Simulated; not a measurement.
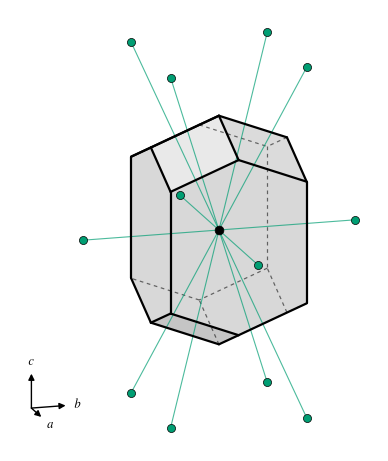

The Wigner–Seitz cell of the crystal's lattice, with lines to the lattice points that define its faces. Crystal: SnO₂, coordinates from a relaxation with DFT PBE, scalar-relativistic, plane waves, PAW; the starting structure was generated, so it need not be a known form of this composition. Symmetry computed with spglib at a tolerance of 0.002 Å; standard conventional cell.

a = 4.051 Å, b = 4.051 Å, c = 10.370 Å, α = 90.00°, β = 90.00°, γ = 90.00°; lattice centring I.

**Which of Fedorov's five parallelohedra is it?**

An elongated dodecahedron: 12 faces (8 with 4 edges, 4 with 6 edges), 28 edges, 18 vertices. Its volume is that of the primitive cell, 85.1 Å³.

**Which lattice vectors do the faces bisect?**

| example | length (Å) | faces | edges of each | area (Å²) |
| --- | --- | --- | --- | --- |
| a | 4.05 | 4 | 6 | 17.8 |
| 1/2 a + 1/2 b + 1/2 c | 5.92 | 8 | 4 | 4.7 |

The PBE cell relaxation behind this (6 atoms in its input) took 33 s of wall time on one thread of Intel Xeon Platinum 8259CL (Skylake/Cascade Lake), with a peak memory of 0.55 GiB. The host was shared with other jobs. The program was a development build.
